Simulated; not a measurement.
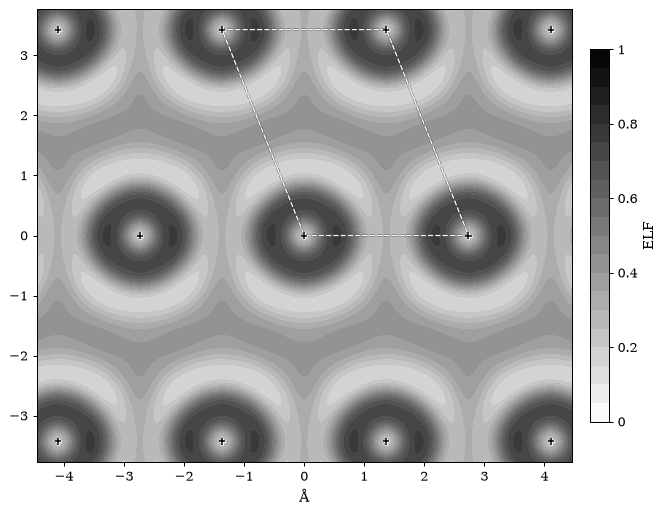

The ELF on a plane through atoms (crosses mark nuclei in the plane).

Level of theory: DFT r2SCAN, scalar-relativistic, plane waves, PAW.

Candidates:
A. Mo, a = 2.74 Å, b = 2.74 Å, c = 2.48 Å, α = 90.00°, β = 90.00°, γ = 120.00°. Space group P6/mmm; a structure from a database of computed crystals, not necessarily the ambient phase; changed on purpose from its base cell (strain +0.000 along x and y, -0.030 along z, atoms carried along); computed pressure about 8 GPa in this cell; computed without spin polarisation.
B. Ta$_{2}$Si, a = 6.18 Å, b = 6.18 Å, c = 5.05 Å, α = 90.00°, β = 90.00°, γ = 90.00°. Space group I4/mcm; a cell that goes back to a database of computed crystals (as listed there, or changed since), not necessarily the ambient phase.

Q: Which candidate gave the map?

A: Candidate A: Mo on the (101) plane of the conventional cell, which holds Mo. Mo–Mo (2.74 Å): the ELF is about 0.30 at the midpoint.

Run times: of two timed runs behind this (r2SCAN single point), the shorter took 20 s of wall time and the longer 96 s, on one thread of Intel Xeon at 2.5 GHz (Skylake/Cascade Lake). The hosts were shared, so the times are rough. The program was a development build.
